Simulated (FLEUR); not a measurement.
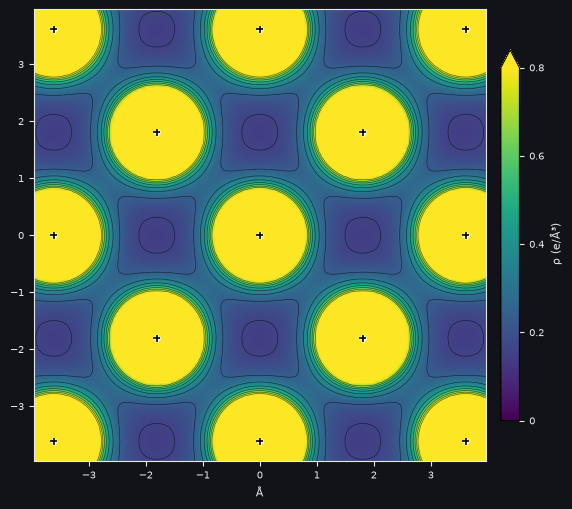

The electron density on a plane through atoms (crosses mark nuclei in the plane).

Method: Kohn-Sham DFT of a periodic cell, PBEsol, all-electron in FLEUR MaX-R8.1 (later development tree).

Candidates:
A. Cu, a = 3.62 Å, b = 3.62 Å, c = 3.62 Å, α = 90.00°, β = 90.00°, γ = 90.00°. Space group Fm-3m.
B. CuO, a = 4.16 Å, b = 4.16 Å, c = 3.89 Å, α = 90.00°, β = 90.00°, γ = 90.00°. Space group P4/mmm; a cell that goes back to a database of computed crystals (as listed there, or changed since), not necessarily the ambient phase.
C. AlNi, a = 2.88 Å, b = 2.88 Å, c = 2.88 Å, α = 90.00°, β = 90.00°, γ = 90.00°. Space group Pm-3m; spin-polarised.

**Which candidate gave the map?**

Candidate A: Cu on the (010) plane of the conventional cell, which holds Cu. Cu–Cu (2.56 Å): ρ at the midpoint is about 0.27 e/Å³.

Time and hardware: 3 timed runs behind this needed 25 s to 15 min of wall time each, on one thread of various Arm Neoverse and Intel Xeon processors. The hosts were shared, so the times are rough.
